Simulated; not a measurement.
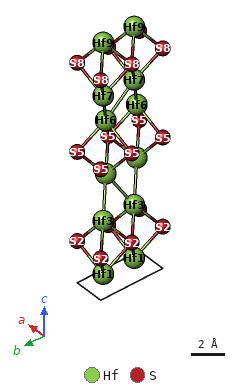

A slab of composition Hf2S (cut from the P6_3/mmc phase), before the constrained relaxation. Style: ball-and-stick. Shown: the 1 × 2 repeat of the cell, outlined in the plane, without the vacuum, from a free direction.

Case: clean slab, lower half held. The slab is the (0 0 1) face of Hf2S. 4 atoms are held fixed.

These are results of DFT PBE, scalar-relativistic, plane waves, PAW, not measurements.

The input:
```yaml
crystal:
  lattice:
    - [3.3881782311, 0.0, 0.0]
    - [-1.6940891156, 2.9342484207, 0.0]
    - [0.0, 0.0, 32.332287678]
  atoms:
    - { symbol: Hf, position: [0.3333333333, 0.6666666667, 0.2628950999] }
    - { symbol: S, position: [0.0, 0.0, 0.3174419116] }
    - { symbol: Hf, position: [0.3333333333, 0.6666666667, 0.3719887233] }
    - { symbol: Hf, position: [0.6666666667, 0.3333333333, 0.4454531883] }
    - { symbol: S, position: [0.0, 0.0, 0.5] }
    - { symbol: Hf, position: [0.6666666667, 0.3333333333, 0.5545468117] }
    - { symbol: Hf, position: [0.3333333333, 0.6666666667, 0.6280112767] }
    - { symbol: S, position: [0.0, 0.0, 0.6825580884] }
    - { symbol: Hf, position: [0.3333333333, 0.6666666667, 0.7371049001] }
basis:
  ecutwfc: 420
kpoints:
  mp_grid: { grid: [9, 9, 1] }
hamiltonian:
  xc: pbe
scf:
  occupations: { method: gaussian, width: 0.1 }
output:
  forces: true
  eigenvalues: true
relax:
  adjacent_minimum: "off"
  f_tol: 0.03
  max_steps: 70
  constraints: [{ sites: [0, 1, 2, 3] }]
efield:
  axis: 3
  dipole_correction: true
  ramp_width: 0.04
```

Command:
```bash
dft run input.yaml --threads 2 --pin off --max-ram 5120MiB --backend cpu --events-out ev --progress --plain --runs-dir out
```

Predict the outcome.

Answer. The atom that moves furthest is Hf9 (0.053 Å along the normal (−c)). By element the largest moves are Hf 0.053 Å, S 0.005 Å. The cell doesn't change. Some distances before and after: Hf7–Hf9 3.527 → 3.463 Å, S8–Hf9 2.634 → 2.602 Å, Hf7–S8 2.634 → 2.622 Å, Hf6–Hf7 3.077 → 3.088 Å. After 2 accepted moves (3 points after the start) the energy has fallen by 9.4 meV per cell of the calculation. The largest force component left free by the constraints goes from 0.31 to 0.0026 eV/Å. The line search rejected the trial step at point 1 of the run, counted from 0. Cost: 94 s on 2 threads of Intel(R) Xeon(R) Processor @ 2.70GHz, on a shared host, peak memory 0.9 GiB.

History of the run:

```csv
step,"E − E(0), meV/atom","largest force component, eV/Å",note
0,0.00,0.3133,
1,0.76,0.4398,rejected
2,-1.02,0.0359,
3,-1.04,0.0026,
```

After the run, drawn alike:

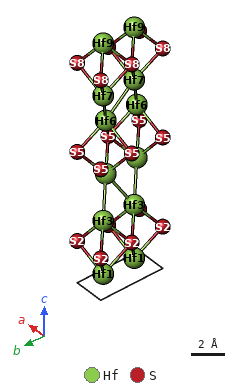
